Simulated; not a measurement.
## Single-point calculation of SbSi15O32 (part 2 of 2)

SbSi15O32 (defect cell, 48 atoms in the cell); DFT PBE, scalar-relativistic, plane waves, PAW, spin-polarised; cutoff 420 eV, 2×2×2 k-mesh, Gaussian smearing of 0.05 eV, collinear spins. The structure derives from an entry of the Crystallography Open Database.

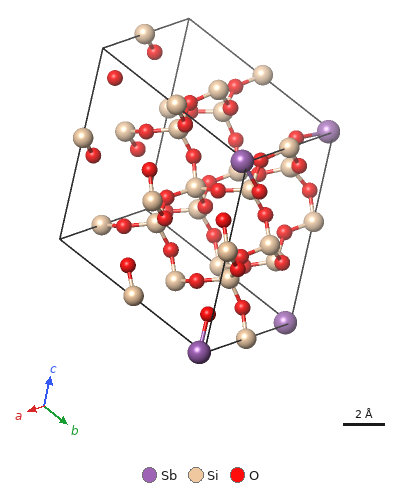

*The structure (ball-and-stick view of the cell of the calculation, seen slightly off an axis). An atom can appear more than once, as a periodic image.*

Log, continued
```
--- Forces (eV/Å), atoms counted from 1 ---
  atom   1  Sb     0.00335225    -0.00029880    -0.01393318
  atom   2  Si     0.00014002    -0.00230636     0.00021726
  atom   3  Si    -0.00035828    -0.00308090    -0.00127851
  atom   4  Si    -0.00224086    -0.00108500     0.00089593
  atom   5  Si    -0.00215013     0.00125931     0.00452722
  atom   6  Si     0.00138065     0.00159604    -0.00165362
  atom   7  Si    -0.00119135     0.00029079     0.00060645
  atom   8  Si     0.00111345     0.00010352     0.00170174
  atom   9  Si    -0.00294268    -0.00279254    -0.00040044
  atom  10  Si     0.00177591     0.00064670    -0.00235869
  atom  11  Si     0.00157079    -0.00060862    -0.00167071
  atom  12  Si     0.00071266     0.00236293     0.00100624
  atom  13  Si    -0.00127408     0.00009603     0.00115199
  atom  14  Si    -0.00354376    -0.00248000     0.00433814
  atom  15  Si    -0.00046816     0.00107757     0.00118271
  atom  16  Si    -0.00358231     0.00100815    -0.00186480
  atom  17  O      0.00025691     0.00086813    -0.00052922
  atom  18  O      0.00187555    -0.00087498    -0.00118948
  atom  19  O      0.00099370     0.00027925    -0.00102511
  atom  20  O     -0.00104290    -0.00083817    -0.00161102
  atom  21  O      0.00106708    -0.00062325     0.00044843
  atom  22  O      0.00106968     0.00160497     0.00210120
  atom  23  O     -0.00160251     0.00053570    -0.00122265
  atom  24  O     -0.00273023     0.00282606    -0.00452926
  atom  25  O      0.00254063    -0.00502538     0.00349002
  atom  26  O     -0.00008200     0.00142381     0.00109222
  atom  27  O     -0.00028450     0.00051923     0.00079912
  atom  28  O      0.00154363    -0.00080226    -0.00044436
  atom  29  O     -0.00016464     0.00064880     0.00018126
  atom  30  O     -0.00107452     0.00023028    -0.00158017
  atom  31  O      0.00045212    -0.00032642    -0.00093221
  atom  32  O      0.00134297    -0.00252577    -0.00057841
  atom  33  O      0.00091241     0.00083571     0.00010209
  atom  34  O     -0.00074560     0.00020933     0.00271757
  atom  35  O      0.00023404     0.00022930     0.00180337
  atom  36  O     -0.00143987    -0.00036707    -0.00009039
  atom  37  O     -0.00400308     0.00281485     0.00455508
  atom  38  O      0.00196530    -0.00014000    -0.00174013
  atom  39  O      0.00022304     0.00060479    -0.00050843
  atom  40  O      0.00615276    -0.00019158     0.00069195
  atom  41  O     -0.00038535     0.00078242     0.00029356
  atom  42  O     -0.00123695    -0.00111697    -0.00071216
  atom  43  O     -0.00002257     0.00022795    -0.00046866
  atom  44  O     -0.00014374     0.00005119     0.00046080
  atom  45  O     -0.00061176     0.00033074    -0.00080109
  atom  46  O      0.00050355     0.00082701     0.00517282
  atom  47  O      0.00119132     0.00033056    -0.00000093
  atom  48  O      0.00095935     0.00085950     0.00158683
  max |Σ_I F_I| component: 7.95e-6 eV/Å
--- Band table (eV; the first three rows and the last of 16) ---
  k-point 0 ↑: bands = ["-25.9113", "-25.8719", "-25.8642", "-25.7637", "-25.7520", "-17.5180", "-17.0854", "-17.0763", "-17.0652", "-16.9573", "-16.6283", "-16.5995", "-16.5910", "-16.5659", "-16.5424", "-16.3240", "-16.0677", "-16.0592", "-16.0491", "-15.7642", "-15.5639", "-15.5233", "-15.5018", "-15.4917", "-15.4845", "-15.4769", "-15.4729", "-15.4599", "-15.4488", "-15.4402", "-15.4354", "-15.4282", "-15.4178", "-15.3992", "-15.0972", "-15.0638", "-14.8971", "-7.1359", "-6.3884", "-6.3240",
      "-6.2394", "-6.1750", "-5.6811", "-5.4056", "-5.3164", "-5.2789", "-5.2260", "-5.0753", "-4.4159", "-4.1570", "-4.1216", "-4.0946", "-3.6765", "-3.6618", "-3.4424", "-3.4258", "-3.4013", "-3.3571", "-3.3215", "-3.2702", "-3.2066", "-3.1590", "-3.1195", "-3.0723", "-3.0622", "-2.9579", "-2.6500", "-2.5574", "-2.4133", "-1.4653", "-1.2263", "-1.1984", "-1.1781", "-1.1588", "-1.1323", "-1.1230", "-1.0638", "-0.9489", "-0.8399", "-0.7978",
      "-0.7790", "-0.7618", "-0.6794", "-0.6550", "-0.5295", "-0.4949", "-0.4537", "-0.4443", "-0.4085", "-0.3595", "-0.3310", "-0.3085", "-0.2509", "-0.2082", "-0.1600", "-0.1217", "-0.0361", "0.0475", "0.0712", "0.0864", "0.1579", "0.1881", "0.2413", "0.2816", "0.3287", "0.3654", "0.3879", "0.3964", "0.4469", "0.6855", "0.7283", "0.7592", "0.8277", "0.8463", "0.8764", "0.9223", "0.9545", "1.0738", "1.1199", "1.1882",
      "1.2084", "1.2448", "1.2539", "1.2806", "1.3060", "1.3557", "1.3875", "1.4161", "1.4364", "1.4627", "1.4739", "1.4997", "1.5033", "3.7878", "7.7073", "8.2074", "8.6092", "8.7617", "9.8485", "9.8832", "9.9277", "10.2492", "10.3312", "10.6333", "10.6572", "10.7378", "10.8983", "10.9151", "10.9486", "10.9748", "11.0522", "11.1424", "11.2387", "11.3063", "11.4288", "11.5179", "11.5514", "11.5932", "11.6246", "11.6945",
      "11.7564", "11.7714", "11.8076", "11.9649", "12.1609", "12.2569", "12.4017", "12.5577", "12.5963", "12.6534", "12.7239", "12.7540", "12.8377", "12.8641", "12.9302", "12.9929", "13.0214", "13.0868", "13.1591", "13.1832", "13.2795", "13.3842"]
  k-point 1 ↑: bands = ["-25.9113", "-25.8719", "-25.8642", "-25.7638", "-25.7520", "-17.3014", "-17.2566", "-17.0981", "-17.0810", "-17.0581", "-16.9087", "-16.6002", "-16.5672", "-16.5437", "-16.3764", "-16.0770", "-16.0413", "-16.0280", "-15.9184", "-15.7945", "-15.6028", "-15.5635", "-15.5244", "-15.5059", "-15.4954", "-15.4823", "-15.4798", "-15.4683", "-15.4636", "-15.4591", "-15.4456", "-15.4288", "-15.4233", "-15.3930", "-15.1309", "-15.0854", "-14.9104", "-6.5916", "-6.5409", "-6.3696",
      "-6.1994", "-6.1775", "-6.1548", "-5.6343", "-5.3595", "-5.2808", "-5.2596", "-4.5458", "-4.2770", "-4.2544", "-4.2061", "-3.9132", "-3.8398", "-3.5647", "-3.4997", "-3.4891", "-3.4758", "-3.4461", "-3.4278", "-3.2614", "-3.2265", "-3.1401", "-3.1078", "-3.0765", "-3.0374", "-2.9980", "-2.7182", "-2.6185", "-2.4598", "-1.4174", "-1.2984", "-1.2616", "-1.2367", "-1.1233", "-1.1019", "-1.0773", "-0.9929", "-0.9362", "-0.7656", "-0.7577",
      "-0.7284", "-0.6840", "-0.6258", "-0.5892", "-0.5301", "-0.4930", "-0.4018", "-0.3882", "-0.3211", "-0.3072", "-0.2375", "-0.2028", "-0.1571", "-0.1342", "-0.1142", "-0.0603", "-0.0482", "-0.0387", "-0.0299", "0.0444", "0.1077", "0.1375", "0.1799", "0.2419", "0.3922", "0.5111", "0.5720", "0.5867", "0.6632", "0.6730", "0.7114", "0.7220", "0.7432", "0.7827", "0.8204", "0.8462", "0.9031", "0.9547", "1.0044", "1.0547",
      "1.1345", "1.1736", "1.2012", "1.2318", "1.3073", "1.3343", "1.3564", "1.3818", "1.4015", "1.4154", "1.4471", "1.4778", "1.4917", "3.8723", "7.9598", "8.4390", "8.5479", "8.8988", "9.1096", "9.6955", "9.8556", "9.9250", "10.0707", "10.6403", "10.7664", "10.8397", "10.8796", "10.9422", "10.9725", "11.1310", "11.2038", "11.2646", "11.4471", "11.4533", "11.4653", "11.5523", "11.5902", "11.6390", "11.7032", "11.7885",
      "11.8517", "11.8825", "12.0384", "12.0593", "12.1492", "12.1873", "12.2448", "12.2977", "12.4309", "12.4812", "12.6092", "12.6322", "12.6888", "12.8222", "12.8406", "12.9512", "13.0088", "13.0253", "13.1370", "13.3008", "13.3884", "13.4539"]
  k-point 2 ↑: bands = ["-25.9113", "-25.8719", "-25.8642", "-25.7637", "-25.7520", "-17.3422", "-17.3270", "-16.9737", "-16.9639", "-16.9400", "-16.9214", "-16.9122", "-16.6527", "-16.2537", "-16.2365", "-16.2097", "-16.1855", "-16.1700", "-15.8861", "-15.6968", "-15.6148", "-15.5666", "-15.5182", "-15.5013", "-15.4883", "-15.4804", "-15.4775", "-15.4683", "-15.4606", "-15.4595", "-15.4518", "-15.4286", "-15.4215", "-15.3989", "-15.0967", "-15.0654", "-14.9382", "-6.8121", "-6.6616", "-6.2612",
      "-6.0516", "-6.0130", "-5.9086", "-5.8935", "-5.8122", "-4.8925", "-4.6889", "-4.6452", "-4.5738", "-4.5008", "-4.3955", "-3.9267", "-3.7965", "-3.6236", "-3.5980", "-3.3318", "-3.3216", "-3.2856", "-3.2769", "-3.2446", "-3.2158", "-3.1876", "-3.1465", "-3.0876", "-3.0440", "-3.0236", "-2.6774", "-2.6021", "-2.4333", "-1.5065", "-1.2933", "-1.2095", "-1.1785", "-1.1516", "-1.0558", "-1.0282", "-0.9654", "-0.9276", "-0.8887", "-0.8722",
      "-0.8249", "-0.7162", "-0.6359", "-0.6058", "-0.5470", "-0.5266", "-0.4611", "-0.4078", "-0.4021", "-0.3989", "-0.3412", "-0.3099", "-0.2007", "-0.1805", "-0.0970", "-0.0951", "0.0467", "0.0513", "0.0763", "0.1278", "0.1737", "0.2367", "0.2847", "0.3296", "0.3422", "0.4183", "0.4561", "0.4874", "0.5775", "0.6300", "0.6421", "0.6510", "0.7235", "0.7899", "0.8004", "0.8330", "0.9226", "0.9944", "1.1476", "1.1586",
      "1.1880", "1.2320", "1.2684", "1.3017", "1.3123", "1.3332", "1.3684", "1.3891", "1.4216", "1.4482", "1.4536", "1.4852", "1.5181", "3.8316", "7.9229", "8.4639", "8.7521", "8.7729", "8.9069", "10.0076", "10.0734", "10.1422", "10.1981", "10.2932", "10.6228", "10.7510", "10.8899", "10.9639", "11.1034", "11.1206", "11.1759", "11.2001", "11.2685", "11.3344", "11.4155", "11.4611", "11.5055", "11.5654", "11.6221", "11.6545",
      "11.7577", "11.7808", "11.9268", "11.9822", "12.0948", "12.1916", "12.2973", "12.4153", "12.4882", "12.6047", "12.7128", "12.7646", "12.8559", "12.9281", "12.9521", "13.0283", "13.1007", "13.1762", "13.2770", "13.3319", "13.3765", "13.4340"]
  k-point 7 ↓: bands = ["-25.8090", "-25.8069", "-25.7969", "-25.6692", "-25.6593", "-17.2774", "-17.2375", "-17.0853", "-17.0822", "-17.0676", "-16.8904", "-16.6143", "-16.5650", "-16.5508", "-16.3330", "-16.0497", "-16.0099", "-16.0076", "-15.8931", "-15.7550", "-15.5488", "-15.5176", "-15.5122", "-15.5054", "-15.4977", "-15.4834", "-15.4713", "-15.4711", "-15.4556", "-15.4531", "-15.4410", "-15.4382", "-15.4318", "-15.4094", "-14.8916", "-14.8267", "-14.7751", "-6.6871", "-6.5665", "-6.3145",
      "-6.2802", "-6.1566", "-6.0468", "-5.3699", "-5.2944", "-5.1625", "-5.1363", "-4.5530", "-4.3224", "-4.3033", "-4.2572", "-4.2016", "-4.0855", "-3.4185", "-3.3860", "-3.3383", "-3.2978", "-3.2899", "-3.2525", "-3.2492", "-3.2435", "-3.1990", "-3.1410", "-3.0962", "-3.0712", "-3.0474", "-2.5116", "-2.4643", "-2.2462", "-1.2988", "-1.2211", "-1.1560", "-1.1441", "-1.0947", "-1.0898", "-1.0397", "-0.9982", "-0.9708", "-0.9540", "-0.8811",
      "-0.8199", "-0.7884", "-0.7510", "-0.5932", "-0.5290", "-0.4996", "-0.4756", "-0.4395", "-0.3488", "-0.3086", "-0.2682", "-0.2435", "-0.2144", "-0.1882", "-0.0586", "-0.0368", "0.0440", "0.1276", "0.1843", "0.2691", "0.2998", "0.3275", "0.3341", "0.3542", "0.3803", "0.4413", "0.4762", "0.4978", "0.5488", "0.5826", "0.6243", "0.6447", "0.6733", "0.6906", "0.7554", "0.8059", "0.9302", "1.1661", "1.1996", "1.2213",
      "1.2362", "1.2556", "1.2801", "1.3178", "1.3354", "1.3644", "1.3905", "1.4072", "1.4399", "1.4690", "1.5082", "1.5212", "1.5517", "4.6026", "8.2561", "8.6814", "8.7741", "9.0135", "9.3019", "9.6765", "9.7597", "9.8851", "10.1889", "10.8176", "10.9073", "10.9269", "10.9963", "11.0542", "11.1327", "11.1800", "11.1975", "11.2334", "11.2814", "11.3156", "11.3846", "11.4160", "11.4577", "11.4790", "11.5034", "11.6056",
      "11.6169", "11.6840", "11.7570", "12.0297", "12.1217", "12.2142", "12.4159", "12.4525", "12.5985", "12.6969", "12.7333", "12.7657", "12.8408", "12.8862", "12.9403", "12.9444", "12.9881", "13.0153", "13.0926", "13.1328", "13.2967", "13.4247"]
--- Löwdin populations: 48 sites ---
  site symbol       q [e]    m [muB]
     0     Sb     13.1023     0.3924
     1     Si      2.2066     0.0002
     2     Si      2.2100     0.0006
     3     Si      2.2047     0.0004
     4     Si      2.2096     0.0003
     5     Si      2.2017     0.0007
     6     Si      2.2038     0.0001
     7     Si      2.2060     0.0008
     8     Si      2.2292     0.0043
     9     Si      2.1981     0.0001
    10     Si      2.2019     0.0003
    11     Si      2.2054     0.0002
    12     Si      2.2480     0.0079
    13     Si      2.2539     0.0036
    14     Si      2.1972     0.0001
    15     Si      2.2643    -0.0008
    16      O      6.7854     0.0022
    17      O      6.7869     0.0001
    18      O      6.7912     0.0007
    19      O      6.7864     0.0001
    20      O      6.7833     0.0060
    21      O      6.7856     0.0004
    22      O      6.7838     0.0006
    23      O      6.7610     0.1953
    24      O      6.8027     0.0126
    25      O      6.7875     0.0001
    26      O      6.7821     0.0012
    27      O      6.7855     0.0002
    28      O      6.7801     0.0059
    29      O      6.7893    -0.0002
    30      O      6.7870     0.0000
    31      O      6.7902     0.0027
    32      O      6.7848     0.0003
    33      O      6.7908     0.0000
    34      O      6.7870     0.0001
    35      O      6.7855     0.0000
    36      O      6.7833     0.1437
    37      O      6.7773     0.0118
    38      O      6.7867     0.0002
    39      O      6.7862     0.0011
    40      O      6.7872     0.0003
    41      O      6.7862     0.0001
    42      O      6.7864     0.0001
    43      O      6.7864     0.0000
    44      O      6.7869    -0.0003
    45      O      6.7701     0.1803
    46      O      6.7877     0.0002
    47      O      6.7756     0.0086
  spilling = 0.013263 (of n_electrons = 267.000000)
--- Bader charges: 48 sites ---
  site symbol  charge [e]  shift [e]    m [muB]
     0     Sb      2.3337     0.0108     0.3557
     1     Si      3.2863     0.0109    -0.0001
     2     Si      3.2836     0.0110     0.0000
     3     Si      3.2908     0.0105     0.0000
     4     Si      3.2846     0.0109     0.0001
     5     Si      3.2931     0.0105     0.0000
     6     Si      3.2888     0.0109     0.0000
     7     Si      3.2863     0.0109     0.0001
     8     Si      3.2797     0.0110     0.0005
     9     Si      3.2925     0.0105     0.0000
    10     Si      3.2906     0.0108     0.0000
    11     Si      3.2859     0.0109     0.0000
    12     Si      3.2696     0.0112     0.0037
    13     Si      3.2699     0.0111     0.0016
    14     Si      3.2939     0.0105     0.0000
    15     Si      3.2667     0.0110    -0.0007
    16      O     -1.6407     0.0054     0.0028
    17      O     -1.6442     0.0055     0.0003
    18      O     -1.6487     0.0054     0.0027
    19      O     -1.6430     0.0055     0.0001
    20      O     -1.6420     0.0055     0.0071
    21      O     -1.6419     0.0055     0.0010
    22      O     -1.6455     0.0054     0.0013
    23      O     -1.3646     0.0003     0.2021
    24      O     -1.4298     0.0006     0.0210
    25      O     -1.6439     0.0054     0.0004
    26      O     -1.6427     0.0054     0.0024
    27      O     -1.6442     0.0055     0.0004
    28      O     -1.6389     0.0055     0.0071
    29      O     -1.6502     0.0053     0.0009
    30      O     -1.6442     0.0055     0.0001
    31      O     -1.6485     0.0054     0.0091
    32      O     -1.6431     0.0055     0.0005
    33      O     -1.6477     0.0047     0.0001
    34      O     -1.6456     0.0054     0.0002
    35      O     -1.6425     0.0055     0.0001
    36      O     -1.3934     0.0003     0.1583
    37      O     -1.6371     0.0055     0.0140
    38      O     -1.6437     0.0054     0.0004
    39      O     -1.6479     0.0054     0.0032
    40      O     -1.6437     0.0055     0.0005
    41      O     -1.6454     0.0054     0.0002
    42      O     -1.6440     0.0054     0.0001
    43      O     -1.6442     0.0054     0.0001
    44      O     -1.6433     0.0055     0.0000
    45      O     -1.3766     0.0006     0.1911
    46      O     -1.6475     0.0047     0.0007
    47      O     -1.6373     0.0056     0.0109
  estimated error of the sums over rays = 5.8e-4 e
```

Summary

| quantity | value |
| --- | --- |
| outcome | converged |
| electrons treated | 267 |
| free energy | −34226.9960 eV |
| Fermi energy | 4.195 eV |
| gap on the k-point mesh | 0.64 eV |
| net moment of the cell | 1.00 μB |
| integrated absolute moment | 1.08 μB |
| largest force (length of the vector) | 0.014 eV/Å |
| hardware | 4 threads of Arm Neoverse V1, 24 GiB of memory available, shared host |
| wall time | 3.6 min (CPU time 14 min) |
| peak memory | 3.4 GiB |
